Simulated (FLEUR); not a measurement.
## A series of single points on TiClO

System: TiClO (Pmmn, 6 atoms in the cell).
Method: Kohn-Sham DFT of a periodic cell, PBEsol, all-electron, no spin polarisation (FLEUR MaX-R8.1 (later development tree)).

The 5 runs differ only in the geometry, by an even scaling of the cell at fixed fractional positions. The structure derives from an entry of the Crystallography Open Database.

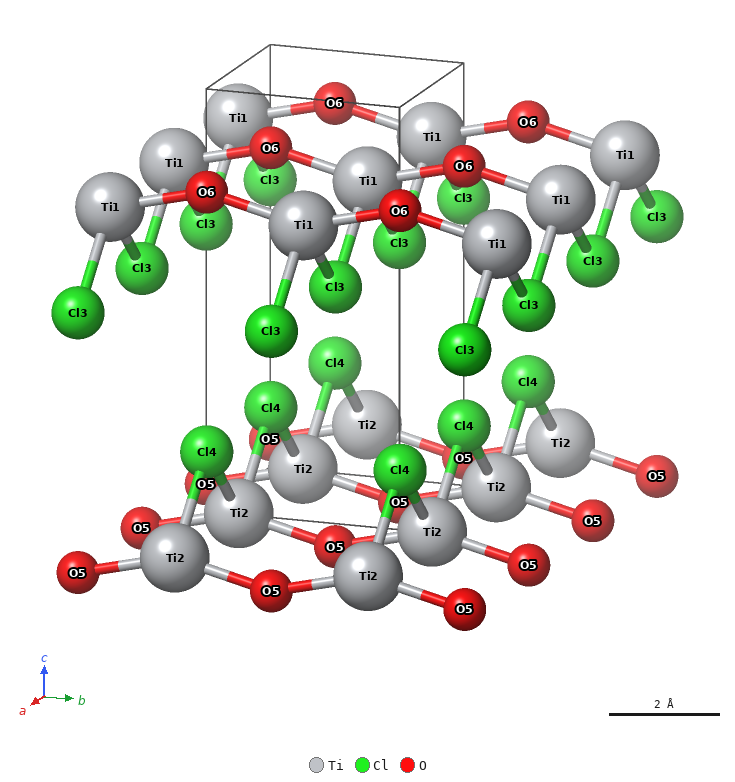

Figure 1. The structure of run 3 (ball-and-stick view of the cell of the calculation, repeated 3 × 2 × 1, seen slightly off an axis; atoms are numbered from 1 in the order of the input). An atom can appear more than once, as a periodic image.

**Input of run 3**
```
<?xml version="1.0" encoding="UTF-8" standalone="no"?>
<fleurInput fleurInputVersion="0.39">
   <comment>
      TiClO                                                                                               
   </comment>
   <calculationSetup>
      <cutoffs Kmax="5.21" Gmax="16.2" GmaxXC="16.2" numbands="0"/>
      <scfLoop itmax="60" minDistance="0.00001" maxIterBroyd="15" imix="Anderson" alpha="0.05" precondParam="0.0" spinf="2.0" sdNocoIR="T"/>
      <coreElectrons ctail="T" frcor="F" kcrel="0" coretail_lmax="0"/>
      <xcFunctional name="PBEs" relativisticCorrections="F"/>
      <magnetism jspins="1"/>
      <soc l_soc="F" theta="0.0" phi="0.0" spav="F"/>
      <expertModes spex="0" secvar="F"/>
      <geometryOptimization l_f="F" forcealpha="1.0" forcemix="BFGS" epsdisp="0.0005" epsforce="0.0002"/>
      <ldaU l_linMix="F" mixParam="0.05" spinf="1.0"/>
   </calculationSetup>
   <cell>
      <bzIntegration valenceElectrons="50.0" mode="hist" fermiSmearingEnergy="0.00183747">
         <kPointListSelection listName="default-1"/>
         <!-- k-points included here -->
         <xi:include xmlns:xi="http://www.w3.org/2001/XInclude" href="kpts.xml"> </xi:include>
      </bzIntegration>
      <!-- symmetry operations included here -->
      <xi:include xmlns:xi="http://www.w3.org/2001/XInclude" href="sym.xml"> </xi:include>
      <bulkLattice scale="0.9932883884">
         <bravaisMatrix>
            <row-1>    6.3872743011479995     0.0000000000000000     0.0000000000000000</row-1>
            <row-2>    0.0000000000000000     7.1620620122339993     0.0000000000000000</row-2>
            <row-3>    0.0000000000000000     0.0000000000000000    15.1745007805379988</row-3>
         </bravaisMatrix>
      </bulkLattice>
   </cell>
   <atomSpecies>
      <species name="Titanium (Ti)" element="Ti" atomicNumber="22">
         <mtSphere radius="1.88" gridPoints="639" logIncrement="0.019"/>
         <atomicCutoffs lmax="8" lnonsphr="8"/>
         <electronConfig flipSpins="F">
            <coreConfig>(1s1/2) (2s1/2) (2p1/2) (2p3/2)</coreConfig>
            <valenceConfig>(3s1/2) (3p1/2) (3p3/2) (4s1/2) (3d3/2) (3d5/2)</valenceConfig>
            <stateOccupation state="(3d3/2)" spinUp="0.400000" spinDown="0.400000"/>
            <stateOccupation state="(3d5/2)" spinUp="0.600000" spinDown="0.600000"/>
         </electronConfig>
         <energyParameters s="4" p="4" d="3" f="4"/>
         <lo type="SCLO" l="0" n="3" eDeriv="0"/>
         <lo type="SCLO" l="1" n="3" eDeriv="0"/>
         <lo type="SCLO" l="1" n="3" eDeriv="1"/>
         <lo type="SCLO" l="2" n="3" eDeriv="2"/>
         <lo type="SCLO" l="3" n="4" eDeriv="2"/>
      </species>
      <species name="Chlorine (Cl)" element="Cl" atomicNumber="17">
         <mtSphere radius="2.06" gridPoints="705" logIncrement="0.017"/>
         <atomicCutoffs lmax="9" lnonsphr="9"/>
         <electronConfig flipSpins="F">
            <coreConfig>(1s1/2) (2s1/2) (2p1/2) (2p3/2)</coreConfig>
            <valenceConfig>(3s1/2) (3p1/2) (3p3/2)</valenceConfig>
            <stateOccupation state="(3p1/2)" spinUp="0.833333" spinDown="0.833333"/>
            <stateOccupation state="(3p3/2)" spinUp="1.666667" spinDown="1.666667"/>
         </electronConfig>
         <energyParameters s="3" p="3" d="3" f="4"/>
         <lo type="SCLO" l="0" n="3" eDeriv="2"/>
         <lo type="SCLO" l="1" n="3" eDeriv="2"/>
         <lo type="SCLO" l="2" n="3" eDeriv="2"/>
         <lo type="SCLO" l="3" n="4" eDeriv="2"/>
      </species>
      <species name="Oxygen (O)" element="O" atomicNumber="8">
         <mtSphere radius="1.43" gridPoints="489" logIncrement="0.022"/>
         <atomicCutoffs lmax="8" lnonsphr="8"/>
         <electronConfig flipSpins="F">
            <coreConfig>(1s1/2)</coreConfig>
            <valenceConfig>(2s1/2) (2p1/2) (2p3/2)</valenceConfig>
            <stateOccupation state="(2p1/2)" spinUp="0.666667" spinDown="0.666667"/>
            <stateOccupation state="(2p3/2)" spinUp="1.333333" spinDown="1.333333"/>
         </electronConfig>
         <energyParameters s="2" p="2" d="3" f="4"/>
         <lo type="SCLO" l="0" n="2" eDeriv="2"/>
         <lo type="SCLO" l="1" n="2" eDeriv="2"/>
         <lo type="SCLO" l="2" n="3" eDeriv="2"/>
      </species>
   </atomSpecies>
   <atomGroups>
      <atomGroup species="Titanium (Ti)">
         <relPos label="                   1">1.000/4.000 -1.000/4.000 -.1220000000</relPos>
         <relPos label="                   2">-1.000/4.000 1.000/4.000 .1220000000</relPos>
         <force calculate="T" relaxXYZ="TTT"/>
      </atomGroup>
      <atomGroup species="Chlorine (Cl)">
         <relPos label="                   3">-1.000/4.000 -1.000/4.000 -8.000/25.000</relPos>
         <relPos label="                   4">1.000/4.000 1.000/4.000 8.000/25.000</relPos>
         <force calculate="T" relaxXYZ="TTT"/>
      </atomGroup>
      <atomGroup species="Oxygen (O)">
         <relPos label="                   5">-1.000/4.000 -1.000/4.000 .0650000000</relPos>
         <relPos label="                   6">1.000/4.000 1.000/4.000 -.0650000000</relPos>
         <force calculate="T" relaxXYZ="TTT"/>
      </atomGroup>
   </atomGroups>
   <output dos="F" band="F" slice="F">
      <checks vchk="F" cdinf="F"/>
      <bandDOS minEnergy="-.5*Htr" maxEnergy="0.5*Htr" sigma="0.015" storeEVData="T"/>
      <vacuumDOS vacdos="F" integ="F" star="F" nstars="0" locx1="0.0" locy1="0.0" locx2="0.0" locy2="0.0" nstm="0" tworkf="0.0"/>
      <unfoldingBand unfoldBand="F" supercellX="1" supercellY="1" supercellZ="1"/>
      <plotting iplot="0" polar="F">
         <plot TwoD="T" vec1="  1.0  0.0  0.0" vec2="  0.0  1.0  0.0" vec3="  0.0  0.0  1.0" zero="  0.0  0.0  0.0" file="plot"/>
      </plotting>
      <chargeDensitySlicing numkpt="0" minEigenval="0.0" maxEigenval="0.0" nnne="0" pallst="F"/>
      <specialOutput eonly="F"/>
      <moessbauerParams electricFieldGradient="T" isomerShift="T" coreHyperfine="T" valenceHyperfine="T"/>
      <magneticCircularDichroism mcd="F" energyLo="-10.0" energyUp="0.0"/>
   </output>
  <!-- We include the file relax.xml here to enable relaxations (see documentation) -->
  <xi:include xmlns:xi="http://www.w3.org/2001/XInclude" href="relax.xml"> <xi:fallback/> </xi:include>
</fleurInput>
```

Command:
```bash
inpgen -f crystal.txt -profile fastHighL; mpirun -n 4 fleur_MPI -pe_per_kpt 1
```

Lattice vectors (Å) and fractional positions of run 3:
```
   3.357315    0.000000    0.000000
   0.000000    3.764563    0.000000
   0.000000    0.000000    7.976106
Ti  0.500000  0.000000  0.878000
Ti  0.000000  0.500000  0.122000
Cl  0.000000  0.000000  0.680000
Cl  0.500000  0.500000  0.320000
O   0.000000  0.000000  0.065000
O   0.500000  0.500000  0.935000
```

Run 2 has the same physical settings and fractional positions; its lattice vectors (Å) are:
```
   3.334319    0.000000    0.000000
   0.000000    3.738778    0.000000
   0.000000    0.000000    7.921473
```

**Results, with one run withheld**

| run | volume per atom (Å³) | free energy per atom, from the lowest run given (meV) |
| --- | --- | --- |
| 1 | 16.116 | 12.39 |
| 2 | 16.459 | ? |
| 3 | 16.801 | 0.00 |
| 4 | 17.144 | 1.60 |
| 5 | 17.487 | 7.74 |

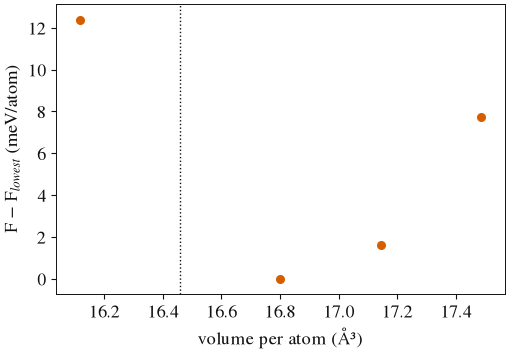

Figure 2. Free energy per atom of the runs given; the dotted line marks run 2.

Estimate the energy of run 2 from the others.

A quadratic polynomial in V^(−2/3) (the Birch–Murnaghan form), fitted to the 4 runs given, misses them by under 0.01 meV per atom. With x = V^(−2/3) − 0.15200 Å⁻², it reads F = −0.06274 − 115.25 x + 5.8012e+05 x² (meV per atom). At run 2 it gives 3.41 meV per atom, and the run itself gives 3.38. The fit has its minimum at 16.858 Å³ per atom, where V d²F/dV² gives 113 GPa. Cell shape and fractional positions are held, so this is the stiffness under even scaling; the relaxed bulk modulus wasn't computed and can be far lower in a crystal of layers, chains or molecules like this one.

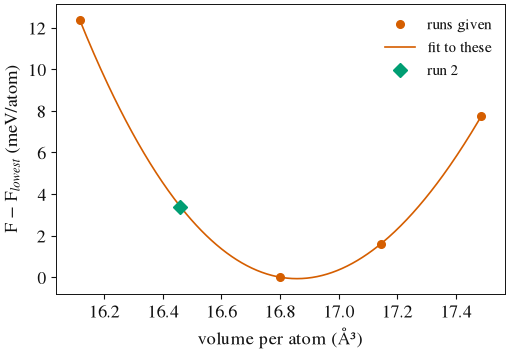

Figure 3. The fit and the withheld run.

**Output (run 2)**
```
Welcome to FLEUR        (www.flapw.de)
      MaX-Release 8.1          (www.max-centre.eu)

 ========== k-point set info ==========
 Selected k-point list: default-1
 k-point list type: mesh
 8 x 7 x 4
 Number of k points: 60

 ------------Calculation Setup---------------------------
 Number of MPI-tasks      :            4
 Number of PE/node        :            4
 Number of OMP-threads    :            1
 Using exactly            1  PE per kpt
 k-points in parallel     :            4
 pe's per k-point         :            1
 Using exactly            1  PE per kpt
 Using exactly            1  PE per kpt
 Using exactly            1  PE per kpt
 No of k-point loops      :           15
 Eigenvalue solver        :       lapack
 Number of basis functions:         1818
 Approximate size of matrices (H+S) per k-point:         0.049 GB
 --------------------------------------------------------

 Iteration:     1   Distance:      18.59579081 me/bohr^3

 Iteration:     2   Distance:      15.57235645 me/bohr^3

 Iteration:     3   Distance:       6.66997614 me/bohr^3

 Iteration:     4   Distance:       6.99131120 me/bohr^3

 Iteration:     5   Distance:       2.15798642 me/bohr^3

 Iteration:     6   Distance:       1.83536472 me/bohr^3

 Iteration:     7   Distance:       1.15969083 me/bohr^3

 Iteration:     8   Distance:       0.30576574 me/bohr^3

 Iteration:     9   Distance:       0.21757890 me/bohr^3

 Iteration:    10   Distance:       0.07429283 me/bohr^3

 Iteration:    11   Distance:       0.05554659 me/bohr^3

 Iteration:    12   Distance:       0.00969716 me/bohr^3

 Iteration:    13   Distance:       0.00807283 me/bohr^3

 Iteration:    14   Distance:       0.00160506 me/bohr^3

 Iteration:    15   Distance:       0.00221236 me/bohr^3

 Iteration:    16   Distance:       0.00179751 me/bohr^3

 Iteration:    17   Distance:       0.00063738 me/bohr^3

 Iteration:    18   Distance:       0.00018120 me/bohr^3

 Iteration:    19   Distance:       0.00009265 me/bohr^3

 Iteration:    20   Distance:       0.00002627 me/bohr^3

 Iteration:    21   Distance:       0.00002082 me/bohr^3

 Iteration:    22   Distance:       0.00000662 me/bohr^3

 ********************************************************************
 Run finished successfully
 Stop message:
   all done
 ********************************************************************
```

Wall time of the runs with 6 atoms in the input: PBEsol equation of state (4 runs), 12 to 13 min each; PBEsol single point, 15 min. They ran on 4 MPI ranks of Arm Neoverse V2. The times give a sense of scale, and aren't a controlled comparison. The hosts were shared, so the times are rough.
